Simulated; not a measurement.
TiAl

Input file:

```
crystal:
  lattice:
    - [2.8091745961, 0.0, 0.0]
    - [0.0, 3.0405369533, 0.0]
    - [0.0, 0.0, 3.1563759507]
  atoms:
    - { symbol: Ti, position: [0.0, 0.0, 0.0] }
    - { symbol: Al, position: [0.5, 0.5, 0.5] }
basis:
  ecutwfc: 520.0
kpoints:
  mp_grid: { grid: [14, 14, 14] }
hamiltonian:
  xc: pbesol
scf:
  occupations: { method: gaussian, width: 0.15 }
output:
  forces: true
  stress: true
  eigenvalues: true
  write_density: true
  write_potential: true
  elf: true
  volumetric_format: npy
```

Command:

```sh
dft run input.yaml --threads 1 --pin off --max-ram 2048MiB --backend cpu --events-out ev --progress --plain --runs-dir out
```

Below, planes, directions and counts refer to the conventional cell (a = 2.81 Å, b = 3.04 Å, c = 3.16 Å, α = 90.00°, β = 90.00°, γ = 90.00°).

Space group Pmmm; a structure from a database of computed crystals, not necessarily the ambient phase; changed on purpose from its base cell (normal strain along x -0.1100, normal strain along y -0.0367); computed pressure about 25 GPa in this cell; computed without spin polarisation.

Computed with an electronic-structure code, DFT PBEsol, scalar-relativistic, plane waves, PAW.

In a PAW calculation such maps are meaningful between the atoms, not at the nuclei.

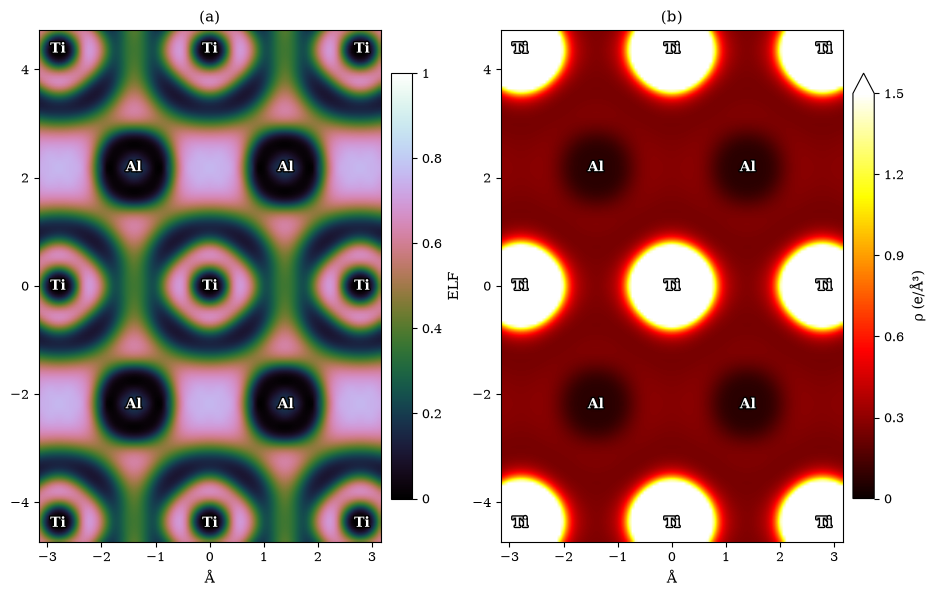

Figure 1. (a) ELF; (b) valence electron density on the (011) plane of the conventional cell.

**What does the map show?**

- The section cuts through Ti and Al sites.
- Ti–Al (2.60 Å): the density is about 0.25 e/Å³ at the midpoint; the ELF is about 0.25 at the midpoint (no shared electron pair shows on this line).
- Ti–Ti (2.81 Å): ρ is about 0.27 e/Å³ halfway; the ELF is about 0.35 at the midpoint.
- Al–Al (2.81 Å): ρ at the midpoint is about 0.28 e/Å³; the ELF peaks at about 0.75 between the atoms.
- Between the atoms the lowest density in this plane is 0.25 e/Å³.
- The features right at Ti lie inside the PAW spheres, where the map follows smoothed inner orbitals and isn't to be read closely.

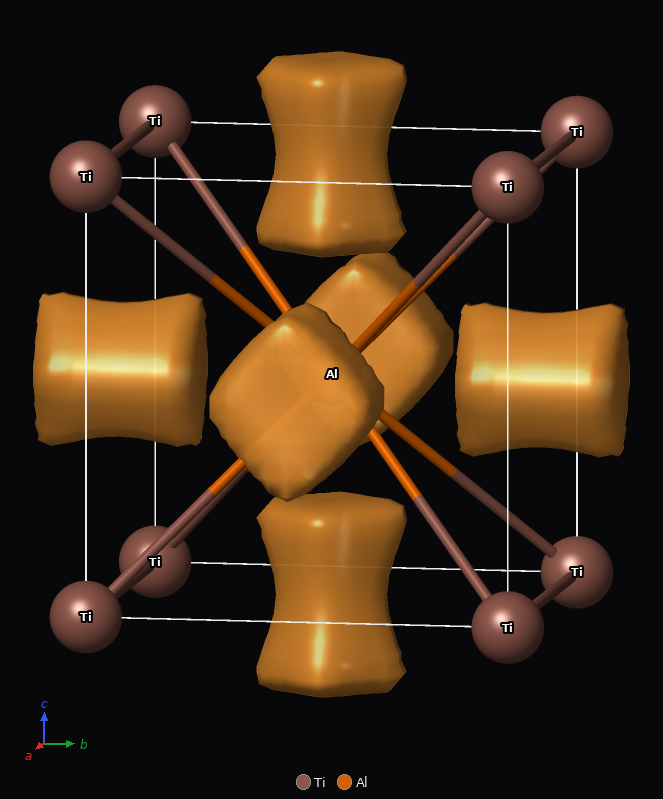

Figure 2. Isosurface of the electron localisation function at 0.65 (orange), seen slightly off an axis. Core shells and regions of very low density are left out. Sticks mark near contacts.

**Identify the bonds, lone pairs and shells in this picture.**

The ELF exceeds this value in one region between bonded Al–Al atoms and two pockets between the atoms, centred on no nucleus (multi-centre or interstitial), counted in one cell of 2 atoms. Any copies at cell faces, edges or corners count once.

**Metal or insulator at this level of theory?**

It has no gap at the Fermi level in this calculation.

A run of the PBEsol single point behind this (2 atoms in its input) needed 14 s on one thread of Arm Neoverse V2, with a peak memory of 0.46 GiB. The host was shared with other jobs. The program was a development build.
